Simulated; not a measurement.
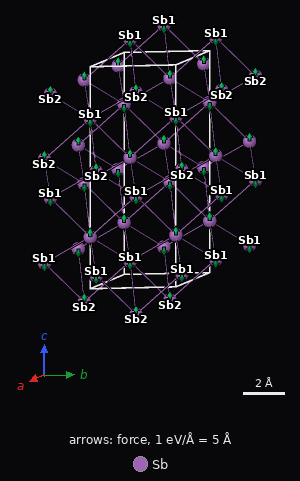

Starting geometry of a crystal of Sb (set up in R-3m) with the computed forces as green arrows. The picture is a ball-and-stick view of the conventional cell (3 times the calculation's cell), seen slightly off an axis. Lengths and directions refer to the drawn axes.

The run lets cell and atoms move.

Computed with Kohn-Sham DFT of a periodic cell, PBEsol with D3(BJ), built-in PAW.

The input:
```yaml
crystal:
  lattice:
    - [2.1542, 1.2437279499, 3.758]
    - [-2.1542, 1.2437279499, 3.758]
    - [0.0, -2.4874558998, 3.758]
  atoms:
    - { symbol: Sb, position: [0.76651, 0.76651, 0.76651] }
    - { symbol: Sb, position: [0.23349, 0.23349, 0.23349] }
hamiltonian:
  xc: pbesol
  pseudopotentials: { kind: paw }
  dispersion: d3bj
kpoints:
  mp_grid: { grid: [8, 8, 8] }
scf:
  occupations: { method: fermi_dirac, width: 0.05 }
output:
  forces: true
  stress: true
relax:
  f_tol: 0.01
  max_steps: 40
  cell: { stress_tol: 0.05 }
```

Launched with:
```bash
dft run input.yaml --threads 2 --pin off --max-ram 5632MiB --backend cpu --events-out ev --progress --plain --runs-dir out
```

Q: What follows when this structure is relaxed?

A: It isn't relaxed: the largest force vector, on Sb atoms, is 0.10 eV/Å. The atoms end up moving mostly along the starting forces (cosine between the two patterns 1.00). The largest moves relative to the cell, 0.048 Å, are those of Sb1 and Sb2. Sb2 goes along +c. The drawn cell changes as follows: a = b 4.308 → 4.269 Å (−0.9 %), c 11.274 → 10.759 Å (−4.6 %); the volume changes by −6.3 %. Among the contacts that change: Sb1–Sb2 3.355 → 3.207 Å, Sb1–Sb2 (another image) 2.908 → 2.903 Å. Bond angles that change, for instance: Sb2–Sb1–Sb2 79.9° → 83.5°, Sb2–Sb1–Sb2 169.1° → 172.1°. The space group stays R-3m (No. 166). Over 5 accepted moves (6 points after the start) the energy falls by 19.6 meV per atom. The largest force component goes from 0.1 to 0.00051 eV/Å. Pressure: −2.39 GPa at the start and 0.01 GPa at the end. The SCF was repeated once at an unchanged geometry on a basis and grid sized afresh for the cell, which shifted the energy by 0.5 meV per atom at most.

The PBEsol+D3(BJ) cell relaxation behind this (2 atoms in its input) took 17 s on 2 threads of Intel Xeon at 2.7 GHz, with a peak memory of 0.41 GiB. The host was shared, so the time is rough. The program was a development build.
